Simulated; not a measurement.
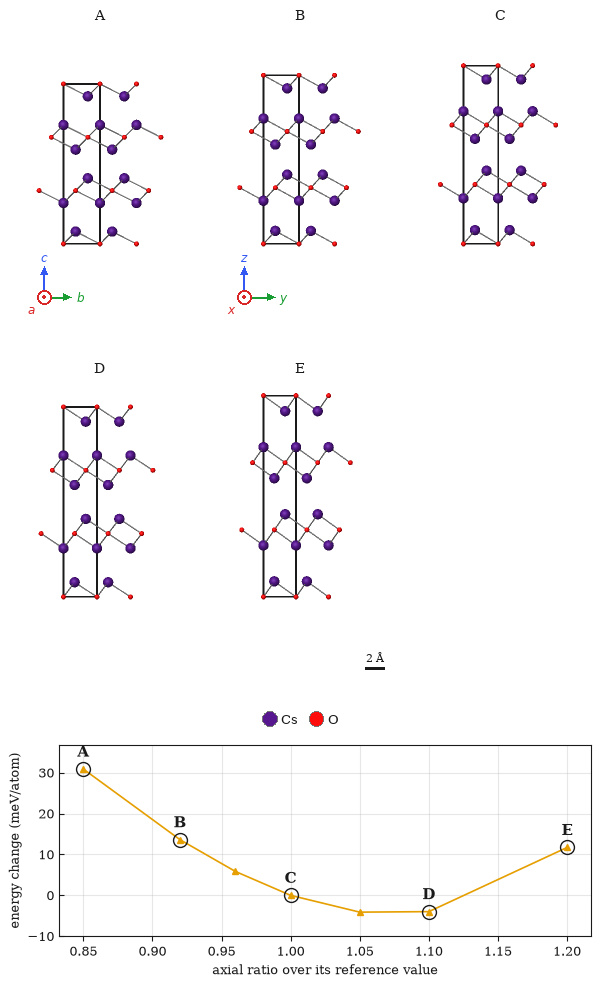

Energy scan for crystalline Cs2O (R-3m), in which the ratio of the cell's length along z to its lengths across, counted as 1 for the reference, is changed at fixed volume (a c/a path), with the atoms kept at their fractional coordinates. x, y and z are the Cartesian axes of the input. The lettered frames are marked on the plot. Style: ball-and-stick. Shown: the conventional cell (3 times the calculation's cell), repeated 2 × 2 × 1 with one cell outlined, along the a axis. Lengths and directions refer to the drawn axes.

These are results of DFT LDA, scalar-relativistic, plane waves, PAW, not measurements. Set-up: plane-wave cutoff 420 eV; k-point mesh 9 × 9 × 9; occupations gaussian; smearing width 0.05 eV; no spin polarisation. Energies (free energies at the smearing named) are counted from the cell as listed in its source, which wasn't relaxed.

Read off the main features of the energy profile.

The lowest computed point lies at the relative ratio 1.05 (−4.1 meV/atom). At the ends of the scan the energy is 30.9 meV/atom (0.85) and 11.7 meV/atom (1.20). The unrelaxed reference is under a pressure of −2.2 GPa. The distortion keeps the space group R-3m. At the relative ratio 1.20 the cell of the drawing goes a 4.256 → 4.005 Å, b 4.256 → 4.005 Å, c 18.990 → 21.444 Å.

Cost: 7 of the runs behind this (LDA single point; inputs of 3 atoms) needed 8.7 to 11 s of wall time each (median 9.9 s), on one thread (processor not recorded). The program was a development build.
